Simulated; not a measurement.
# Geometry relaxation, with input and output: NbN (part 2 of 2)

The same run, continued: NbN (2 atoms in the cell); DFT PBEsol, scalar-relativistic, plane waves, PAW, no spin polarisation; cutoff 420 eV, 16×16×16 k-mesh, Fermi–Dirac smearing of 0.15 eV. The structure derives from an entry of the Crystallography Open Database. It belongs to a series of runs on one base structure; here: relaxed at 1 GPa.

Geometry of the input (Å; fractional positions):
```
0.0000  2.1909  2.1909
2.1909  0.0000  2.1909
2.1909  2.1909  0.0000
Nb 0.5000  0.5000  0.5000
N  0.0000  0.0000  0.0000
```

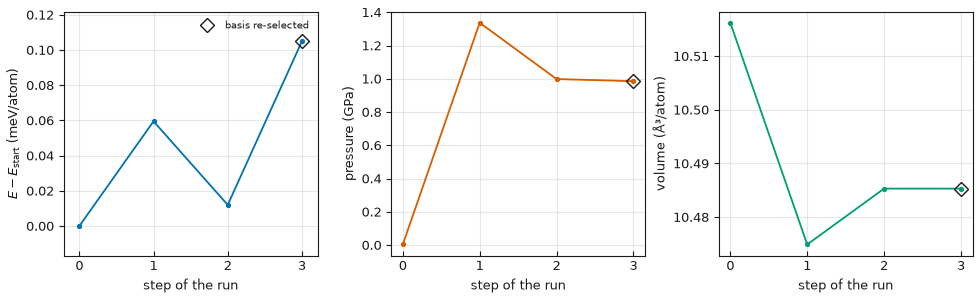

Figure 1. Progress of the relaxation, step by step (the first geometry is step 0 here and step 1 in the log). After 2 geometry steps the energy has risen by next to nothing (0.0 meV per atom). With the target pressure of 1 GPa, the enthalpy E + pV changes by −0.2 meV per atom. All forces vanish by symmetry, so only the cell relaxes. The pressure goes from 0.00 to 0.99 GPa. No atom moves by more than 0.005 Å relative to the cell. Cell: a = b = c 4.382 → 4.377 Å (−0.1 %). Volume −0.3 %. The space group stays Fm-3m (No. 225). A last SCF at the same geometry on a re-selected plane-wave basis shifts the energy by +0.1 meV per atom.

```
basis re-selected at this cell: Δ(F+E_penalty+E_count) = +1.857e-4 eV, ΔP = -0.013 GPa vs the last step (what re-selecting the basis moved, of the pressure what is left beyond the Pulay correction that the steps carried, after the strain that the cell walked since its last selection, with what the two solves' SCF thresholds leave and, on support functions, any second-order correction that the steps lacked; it is no measure of the basis error at this ecutwfc). This SCF's stress stands 1.44e-2 GPa from its target on what of the cell is left free (relax.cell.stress_tol is 2.00e-2 GPa) and its largest allowed force component is 4.37e-29 eV/Å (relax.f_tol is 1.00e-3 eV/Å): within both
SCF converged after 8 iterations
Free energy (F): -4876.284606 eV
Harris-Foulkes:  -4876.284606 eV  (|F-HF|=1.82e-12)
Internal energy: -4876.214643 eV  (E = F + TS)
E sigma→0 (E₀):  -4876.249624 eV
Entropy (-TS):   -0.069963 eV (-34.982 meV/atom)
Fermi energy:    20.703639 eV
--- Per-component energies (eV) ---
  E_band       = -7.435822
  E_kinetic    = 529.020793
  E_local      = -715.231615  (includes V_loc(G=0)·N_el)
  E_nonlocal   = 165.614122
  E_hartree    = 215.645253
  E_xc         = -235.841737
  E_vxc        = -291.017430  (∫ρ·V_xc dr)
  E_paw        = -3139.696816  (= ΣΔE_a)
  E_vpaw       = -127.112295  (= ΣTr[D̂ρ^β])
  E_aug_tail   = 0.000096  (compensation charges beyond the density's cutoff)
  E_ewald      = -1695.941548
  E_core_change = 0.216808  (= ΣΔE_core)
  E_smearing   = -0.069963  (= −TS)
  E_closure    = 0.000000  (closes the sum)
  Σ components = -4876.284606   (vs F -4876.284606, Δ=0.00e0)
--- Forces (eV/Å), atoms counted from 1 ---
  atom   1  Nb     0.00000000    -0.00000000    -0.00000000
  atom   2  N     -0.00000000     0.00000000    -0.00000000
  max |Σ_I F_I| component: 8.10e-29 eV/Å
--- Stress (GPa, compression-positive) ---
        0.985577      -0.000000      -0.000000
       -0.000000       0.985577      -0.000000
       -0.000000      -0.000000       0.985577
  P = ⅓ Tr σ = 0.9856 GPa (9.856 kbar)
--- Band table (eV; the first three rows and the last of 145) ---
  k-point 0: bands = ["-35.5371", "-11.2187", "-11.2187", "-11.2187", "3.0755", "17.3534", "17.3534", "17.3534", "18.6604", "18.6604", "18.6604", "20.5527", "20.5527", "24.0181", "29.9910", "43.5890", "43.5890"]
  k-point 1: bands = ["-35.5316", "-11.2653", "-11.2224", "-11.2224", "3.1647", "16.8652", "16.9758", "16.9758", "18.8141", "18.8141", "18.9296", "20.9704", "20.9704", "24.2537", "30.2563", "42.6399", "43.0851"]
  k-point 2: bands = ["-35.5160", "-11.3958", "-11.2330", "-11.2330", "3.4206", "15.9149", "16.2402", "16.2402", "19.1489", "19.1489", "19.3291", "21.9403", "21.9403", "24.8683", "30.9836", "40.9578", "41.7526"]
  k-point 144: bands = ["-35.3438", "-11.8638", "-11.8638", "-11.6215", "4.4502", "13.9431", "14.6438", "14.6438", "20.6093", "20.6093", "23.6182", "24.2800", "25.3696", "32.5598", "32.6433", "32.6433", "36.8388"]
--- Relaxed structure (3 steps of the walk, 3 accepted, 1 SCFs on fresh bases) ---
  F+E_penalty+E_count = -4876.28460606 eV   max|allowed force component| = 4.365e-29 eV/Å   (the final SCF, on the basis selected at the relaxed cell)
  cell:  # Å, volume = 20.9706 Å³
    - [-8.08890310222175e-34, 2.1887377419479717, 2.1887377419479717]
    - [2.1887377419479717, -5.60490923618515e-34, 2.1887377419479717]
    - [2.1887377419479717, 2.1887377419479717, -7.5793658989321915e-34]
  atoms:
    - { symbol: Nb, position: [0.49999999999999994, 0.49999999999999994, 0.49999999999999994] }
    - { symbol: N, position: [-8.155380692700765e-37, 6.15230473308302e-37, 1.1016917777847112e-36] }
```

Trajectory as extended XYZ (Å, eV, eV/Å), 4 frames, from step=1 to step=4:
```
2
Lattice="0.0000 2.1909 2.1909 2.1909 0.0000 2.1909 2.1909 2.1909 0.0000" Properties=species:S:1:pos:R:3:forces:R:3 step=1 energy=-4876.28482 pressure_GPa=0.00
Nb    2.1909    2.1909    2.1909    0.0000   0.0000   0.0000
N     0.0000    0.0000    0.0000    0.0000   0.0000   0.0000
2
Lattice="0.0000 2.1880 2.1880 2.1880 0.0000 2.1880 2.1880 2.1880 0.0000" Properties=species:S:1:pos:R:3:forces:R:3 step=2 energy=-4876.28470 pressure_GPa=1.34
Nb    2.1880    2.1880    2.1880    0.0000   0.0000   0.0000
N     0.0000    0.0000    0.0000    0.0000   0.0000   0.0000
2
Lattice="0.0000 2.1887 2.1887 2.1887 0.0000 2.1887 2.1887 2.1887 0.0000" Properties=species:S:1:pos:R:3:forces:R:3 step=3 energy=-4876.28479 pressure_GPa=1.00
Nb    2.1887    2.1887    2.1887    0.0000   0.0000   0.0000
N     0.0000    0.0000    0.0000    0.0000   0.0000   0.0000
2
Lattice="0.0000 2.1887 2.1887 2.1887 0.0000 2.1887 2.1887 2.1887 0.0000" Properties=species:S:1:pos:R:3:forces:R:3 step=4 energy=-4876.28461 pressure_GPa=0.99
Nb    2.1887    2.1887    2.1887    0.0000   0.0000   0.0000
N     0.0000    0.0000    0.0000    0.0000   0.0000   0.0000
```

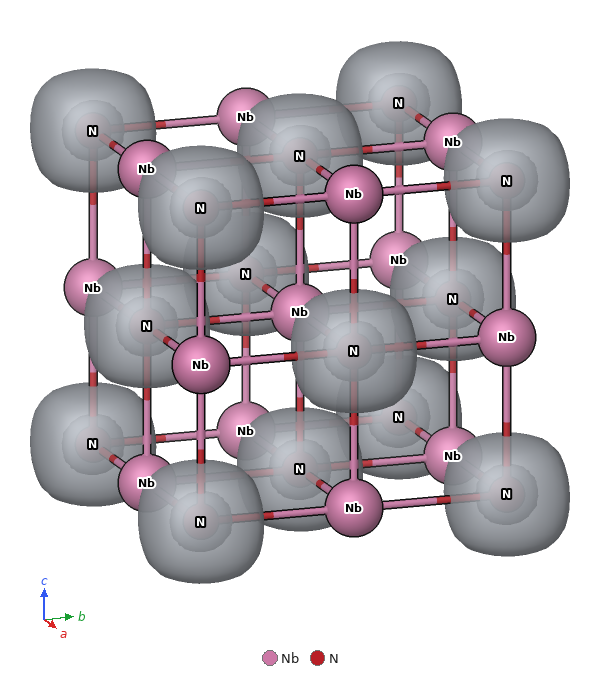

Figure 2. Isosurface of the electron localisation function at 0.65 (grey), seen slightly off an axis. Core shells and regions of very low density are left out. Sticks mark near contacts. The outline is the cell set on symmetry axes. Values along some short contacts: Nb–N (2.19 Å): the ELF peaks at about 0.80 in the valence shell of N, 0.6 Å from its nucleus, and drops to about 0.15 between the two atoms (a polar contact without a shared pair, in a metal). The plotted fields are those of the smooth pseudo-waves, so they aren't physical inside the PAW spheres.

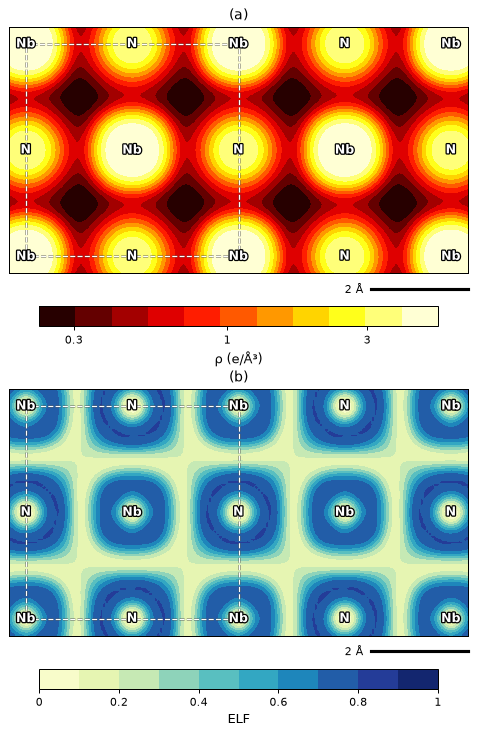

Figure 3. (a) valence electron density; (b) ELF on the (001) plane of the conventional cell. Nb–N (2.19 Å): ρ at the midpoint is about 0.56 e/Å³; the ELF peaks at about 0.80 in the valence shell of N, 0.6 Å from its nucleus, and drops to about 0.15 between the two atoms (a polar contact without a shared pair, in a metal). Away from the nuclei the density in this plane falls to 0.23 e/Å³ at its lowest. The strong features right at Nb lie inside the PAW spheres (semicore, d or f shells) and say nothing about bonding.

Summary:

```json
{"quantity": "outcome", "value": "converged"}
{"quantity": "space group (tolerance 0.01 Å)", "value": "Fm-3m (225)"}
{"quantity": "electrons treated", "value": "18"}
{"quantity": "free energy", "value": "−4876.2846 eV"}
{"quantity": "Fermi energy", "value": "20.704 eV"}
{"quantity": "gap on the k-point mesh", "value": "none (metallic)"}
{"quantity": "pressure", "value": "0.99 GPa"}
{"quantity": "final volume", "value": "20.97 Å³"}
{"quantity": "largest force (length of the vector) at the end", "value": "under 0.001 eV/Å"}
{"quantity": "final cell", "value": "a = 3.095 Å, b = 3.095 Å, c = 3.095 Å, α = 60.00°, β = 60.00°, γ = 60.00°"}
{"quantity": "wall time", "value": "10 s"}
{"quantity": "peak memory", "value": "0.42 GiB"}
```

Remarks:

Results are sensitive to the k-point mesh.

Hardware: one thread of AMD EPYC 7R13 (Zen 3). The host was shared with other jobs. The program was a development build.
